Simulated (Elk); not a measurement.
**Energy of Pd along an even scaling of the cell**

System: Pd (Im-3m, 1 atom in the cell).
Method: Kohn-Sham DFT of a periodic cell, LDA, APW+lo converged, no spin polarisation (Elk 11.2.3 (patched build)).

The 7 runs differ only in the geometry, by an even scaling of the cell at fixed fractional positions. The structure derives from a Materials Project entry.

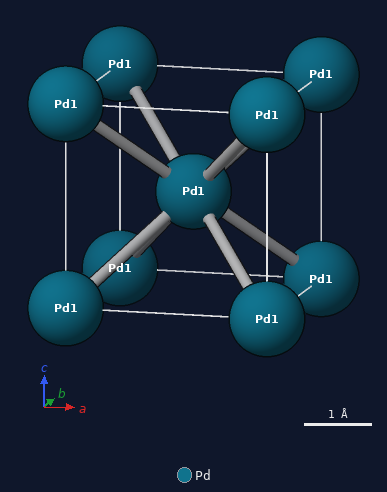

Figure 1. The structure of run 4 (ball-and-stick view of the cell 2 times as large as that of the calculation, set on its symmetry axes, seen slightly off an axis; atoms are numbered from 1 in the order of the input). An atom can appear more than once, as a periodic image.

### Input of run 4
```
tasks
  0

xctype
  3

rgkmax
  10.0

gmaxvr
  20.0

lmaxapw
  10

lmaxo
  8

nrmtscf
  1.5

nxlo
  2

lorbcnd
  .true.

nempty
  8

epspot
  1e-06

epsengy
  1e-05

maxscl
  120

stype
  3

swidth
  0.001837466

tforce
  .true.

sppath
  './'

avec
  -2.97118048095 2.97118048095 2.97118048095
  2.97118048095 -2.97118048095 2.97118048095
  2.97118048095 2.97118048095 -2.97118048095

atoms
  1
  'Pd.in'
  1
  0.0000000000 0.0000000000 0.0000000000   0.000 0.000 0.000

ngridk
  12 12 12
```

Command:
```bash
OMP_NUM_THREADS=2 elk
```

Run 6 differs from it as follows:
```diff
-  -2.97118048095 2.97118048095 2.97118048095
-  2.97118048095 -2.97118048095 2.97118048095
-  2.97118048095 2.97118048095 -2.97118048095
+  -3.01027944473 3.01027944473 3.01027944473
+  3.01027944473 -3.01027944473 3.01027944473
+  3.01027944473 3.01027944473 -3.01027944473
```

### Results, with one run withheld

```tsv
run	volume per atom (Å³)	free energy per atom, from the lowest run given (meV)
1	14.614	0.00
2	14.925	14.00
3	15.236	35.00
4	15.547	62.11
5	15.858	94.37
6	16.169	?
7	16.480	171.81
```

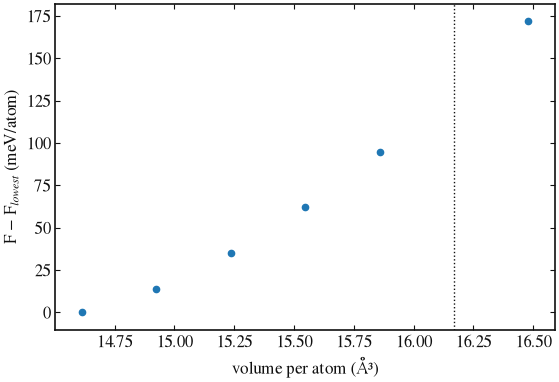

Figure 2. Free energy per atom of the runs given; the dotted line marks run 6.

What should run 6 give?

A cubic polynomial in V^(−2/3) (the Birch–Murnaghan form), fitted to the 6 runs given, misses them by at most 0.02 meV per atom. With x = V^(−2/3) − 0.16139 Å⁻², it reads F = 50.673 − 12760 x + 6.8655e+05 x² + 3.6046e+06 x³ (meV per atom). At run 6 it gives 131.17 meV per atom, and the run itself gives 131.13. The fit has no minimum inside this range.

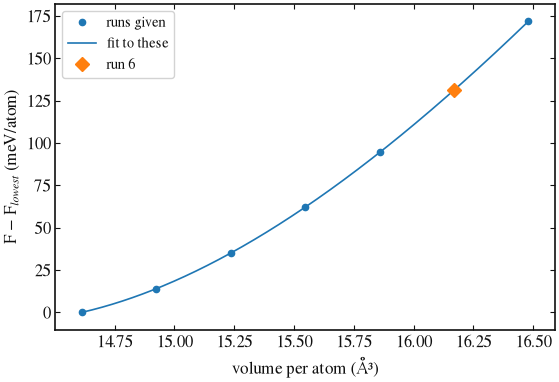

Figure 3. The fit and the withheld run.

### End of the output (run 6)
```
[...]
 electron-nuclear            :     -10981.176682870
 Hartree                     :      1453.9433083857
 Madelung                    :     -6121.3740284857
 xc potential                :     -184.79030589995
 exchange                    :     -135.01617473791
 correlation                 :     -4.3598763694207
 electron entropic           :    -0.41324453739447E-03
 total energy                :     -5042.3320344787



Charges :
 core                        :    28.00000000
 valence                     :    18.00000000
 interstitial                :    1.489681028
 muffin-tins (core leakage)
  species : 1 (Pd)
   atom 1                    :    44.51031897     ( -0.2303336462E-05)
 total in muffin-tins        :    44.51031897
 total calculated charge     :    46.00006370
 total charge                :    46.00000000
 error                       :   0.6369768329E-04

┌──────────────────────────────┐
│ Self-consistent loop stopped │
└──────────────────────────────┘

Wrote STATE.OUT

Forces :
 species :    1 (Pd)
  atom :    1
   Hellmann-Feynman          :     0.00000000    0.00000000   -0.00000000
   IBS                       :     0.00000000   -0.00000000    0.00000000
   total force               :     0.00000000    0.00000000    0.00000000
   total magnitude           :     0.00000000
```

Cost: 7 timed runs behind this (LDA equation of state) needed 12 to 15 s of wall time each (median 14 s), on 2 threads of Arm Neoverse V2. The hosts were shared, so the times are rough.
